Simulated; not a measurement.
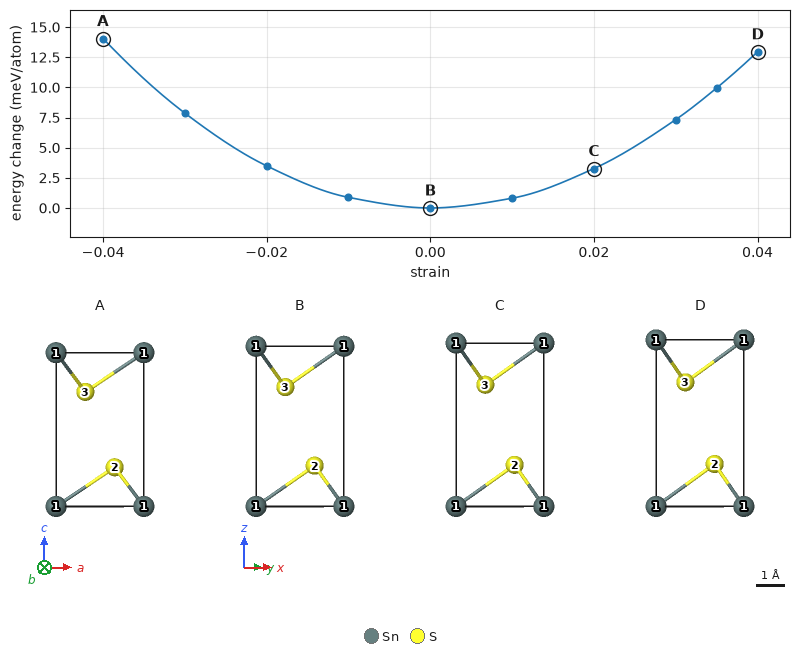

Crystalline SnS2 (P-3m1): the cell is strained along z alone, with the atoms kept at their fractional coordinates. x, y and z are the Cartesian axes of the input. The lettered frames are marked on the plot. A ball-and-stick model of the cell of the calculation, seen along the b axis.

Level of theory: DFT PBE+D3(BJ), scalar-relativistic, plane waves, PAW. Settings: plane-wave cutoff 420 eV; k-point mesh 12 × 12 × 6; occupations gaussian; smearing width 0.05 eV; no spin polarisation. Energies (free energies at the smearing named) are counted from the relaxed crystal.

Question: What does the scan show?

Answer: The lowest computed point lies at the strain 0.00 (0.0 meV/atom). At the ends of the scan the energy is 14.1 meV/atom (−0.04) and 13.0 meV/atom (0.04). The curvature at zero strain, (1/V) d²E/dε², is about 120 GPa; it is C₃₃ with clamped ions. The distortion keeps the space group P-3m1. At the strain −0.04 the cell of the drawing goes c 5.800 → 5.568 Å.

Timing: 10 of the runs behind this (PBE+D3(BJ) single point; inputs of 3 atoms) took 5.6 to 7.7 s of wall time each (median 6 s), on one thread of Intel Xeon Platinum 8259CL (Skylake/Cascade Lake). The hosts were shared, so the times are rough. The program was a development build.
